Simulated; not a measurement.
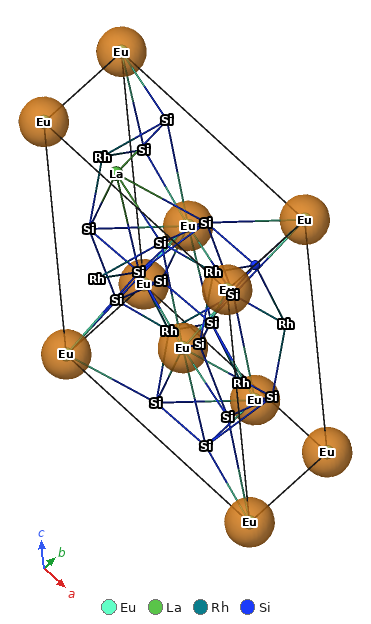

LaEu₄Si₁₅Rh₅. Isosurfaces of the magnetisation density (up minus down) at +0.6 (orange) and −0.6 e/Å³ (purple), seen slightly off an axis. Sticks mark near contacts.

No Hubbard U on the f states and no spin–orbit coupling; spin-polarised.

Theory: DFT PBEsol, scalar-relativistic, plane waves, PAW.

The density is the valence pseudo-density of a PAW calculation; it isn't the true density close to the nuclei.

```
Eu La Rh Si
1.0
    -2.08938    6.26816   -4.90827
    -6.26871   -2.08942    4.90847
     6.26848    2.08943    4.90819
Eu La Rh Si
4 1 5 15
Direct
  0.99986 0.00113 0.00128
  0.79970 0.60106 0.20120
  0.39969 0.80097 0.60126
  0.59986 0.20105 0.40136
  0.19978 0.40214 0.80237
  0.00012 0.65507 0.65527
  0.79976 0.25505 0.85493
  0.39944 0.45471 0.25495
  0.59980 0.85473 0.05528
  0.19979 0.05483 0.45505
  0.19978 0.81608 0.21630
  0.99788 0.41657 0.41370
  0.60286 0.61846 0.81679
  0.79668 0.01344 0.61558
  0.40169 0.21537 0.01869
  0.89943 0.06303 0.36293
  0.69976 0.66312 0.56340
  0.30061 0.86605 0.96439
  0.50013 0.26305 0.76361
  0.09894 0.46333 0.16544
  0.30008 0.36337 0.46323
  0.09948 0.96271 0.66328
  0.69980 0.16315 0.06338
  0.89791 0.56416 0.86356
  0.50163 0.76520 0.26625
```

> Describe the spin distribution.

The spin density sits on Eu: +6.6 μB (×4) in one cell of 25 atoms: parallel moments (a ferromagnetic arrangement) in this solution. The cell of the calculation (25 atoms) carries 26.6 μB of net spin moment. Only one sign reaches the isovalue.

The PBEsol cell relaxation behind this (25 atoms in its input) took 9 min (wall time) on 8 threads of Intel Xeon Platinum 8488C (Sapphire Rapids), with a peak memory of 5 GiB. Command: `dft run input.yaml --threads 8 --pin off --max-ram 14336MiB --backend cpu --events-out ev --progress --plain --runs-dir out`. The host was shared, and the program was a development build.
